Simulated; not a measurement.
```
CELL_PARAMETERS angstrom
2.50643 0.00000 0.00000
-1.25321 2.17063 0.00000
0.00000 0.00000 6.61412
ATOMIC_POSITIONS crystal
B 0.33333 0.66667 0.25000
B 0.66667 0.33333 0.75000
N 0.33333 0.66667 0.75000
N 0.66667 0.33333 0.25000
```

Space group P6₃/mmc.

Computed with DFT PBE+D3(BJ), scalar-relativistic, plane waves, PAW.

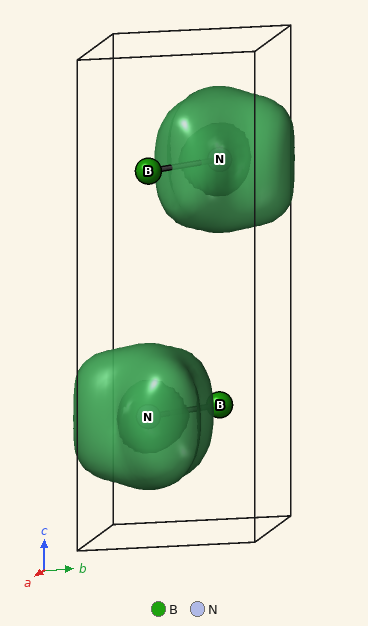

BN. Isosurface of the electron localisation function at 0.7 (green), seen slightly off an axis. Core shells and regions of very low density are left out. Sticks mark near contacts.

In a PAW calculation such maps are meaningful between the atoms, not at the nuclei.

Q: Identify the bonds, lone pairs and shells in this picture.

A: The surface consists of two regions on N in which the atom's valence shell and bonds are merged, counted in one cell of 4 atoms. Any copies at cell faces, edges or corners count once.

Values along some short contacts:
B–N (1.45 Å): the ELF peaks at about 0.95 between the atoms; a polar covalent bond.

Q: Metal or insulator at this level of theory?

A: It is gapped, with a Kohn–Sham gap of 4.3 eV on the k-point mesh, an upper bound to the gap of this method.

A run of the PBE+D3(BJ) cell relaxation behind this (4 atoms in its input) needed 16 s of wall time on one thread of Arm Neoverse N1. Launch command: `dft run input.yaml --threads 1 --pin off --max-ram 2560MiB --backend cpu --events-out ev --progress --plain --runs-dir out`. The host was shared, so the time is rough. The program was a development build.
